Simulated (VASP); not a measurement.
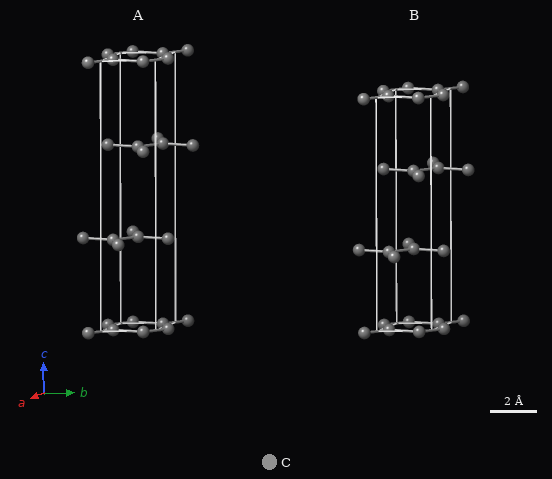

Two geometries of a crystal of C (set up in C2/m), drawn at one scale. One is the start of a relaxation, the other its converged end. A ball-and-stick model of the larger cell on standard axes (3 times the calculation's cell), seen slightly off an axis.

The calculation used Kohn-Sham DFT of a periodic cell, PBE, VASP PAW PBE potentials, recommended (VASP 6.6.1). Set-up: plane-wave cutoff 900 eV; k-point mesh 13 × 13 × 8; occupations fermi-dirac; smearing width 0.05 eV; no spin polarisation.

Which of the two is the end point?

Structure A is the relaxed one. The run lets cell and atoms move. No atom moves by more than 0.005 Å relative to the cell. The drawn cell changes as follows: a = b 2.456 → 2.467 Å (+0.4 %), c 10.509 → 12.147 Å (+15.6 %), α 90.6° → 90.3°, β 89.4° → 89.7°; the volume changes by +16.6 %. Some distances before and after: C–C 1.418 → 1.424 Å. The space group stays C2/m (No. 12). The energy falls by 16.5 meV per cell of the calculation in 38 geometry steps. The largest force component goes from 0.004 to 0.0019 eV/Å. Pressure: 3.94 GPa at the start and 0.00 GPa at the end. At step 1 the optimiser overshot: the energy rose above the start, and later steps came back. The volume changes by over a tenth within one run on a fixed set of plane waves, so the end point should be relaxed again from the new cell. It ran on 1 thread of Intel(R) Xeon(R) Platinum 8488C (Sapphire Rapids), with other jobs on the host.

Limits of the set-up: without a dispersion correction the spacing of layers or molecules that only dispersion holds together is unreliable.

The PBE cell relaxation behind this (2 atoms in its input) needed 15 min of wall time on one MPI rank of Intel Xeon Platinum 8488C (Sapphire Rapids). Launch command: `mpirun -np 1 vasp_std > vasp.out`. The machine was shared, so the time is rough.
